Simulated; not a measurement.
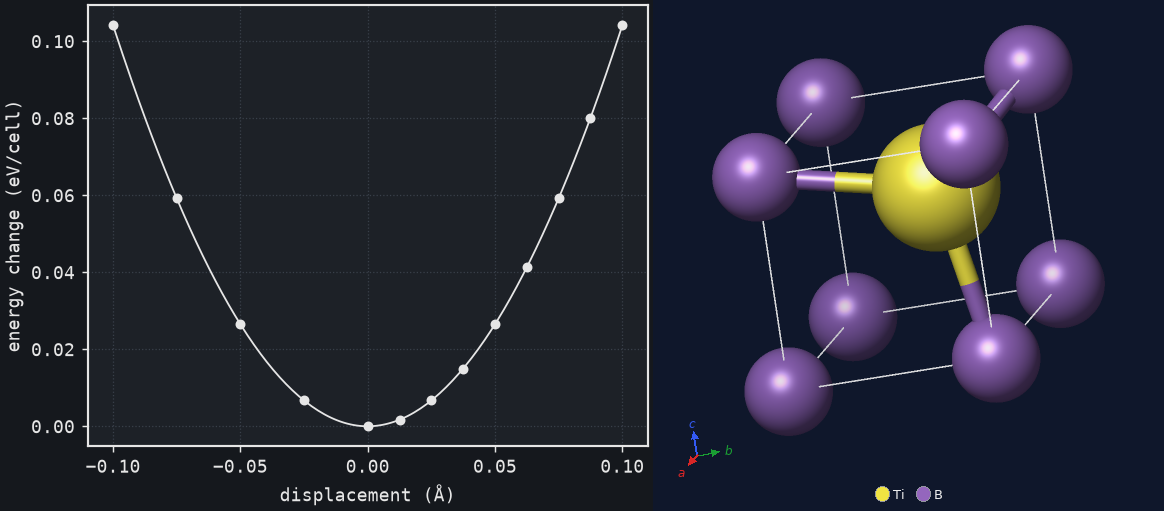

The picture above shows the energy change against displacement for TiB, space group F-43m (No. 216). The cell is drawn beside the plot.

The given structure:
```xyz
2
Lattice="0.0000 2.1010 2.1010 2.1010 0.0000 2.1010 2.1010 2.1010 0.0000" Properties=species:S:1:pos:R:3 pbc="T T T"
Ti    3.1515    3.1515    3.1515
B     0.0000    0.0000    0.0000
```

Calculation: all atoms of one element of a crystal moved along a line, all else fixed, by plane-wave density functional theory with PAW datasets, free energies less that of the undisturbed cell; scalar-relativistic. Level: PBEsol, no spin polarisation.

- wave cutoff: 420 eV
- k mesh: 20×20×20
- occupations: Gaussian
- smearing width: 0.15 eV
- k shift: (0, 0, 0) (mesh steps)
- start: as given
- moved element: Ti
- direction: (1, 0, 0) (Cartesian unit vector)

The points at displacement −0.075, −0.025, 0.05 and 0.1 follow from computed ones by symmetry.

### Is the starting structure at a minimum along this coordinate?

Yes: the energy rises on both sides of the starting structure, which is therefore a minimum along this path.

### What does the calculation give for the harmonic force constant k (E = k x²/2 near the start)?

21.4 eV/Å².

Caveats: reference crystal is not relaxed.

Time and hardware: 9 of the runs behind this (PBEsol single point; inputs of 2 atoms) needed 6.8 to 31 s of wall time each (median 22 s), on one thread of Arm Neoverse V2. Launch command: `dft run input.yaml --threads 1 --pin off --max-ram 2560MiB --backend cpu --events-out ev --progress --plain --runs-dir out`. The hosts were shared, so the times are rough. The program was a development build.
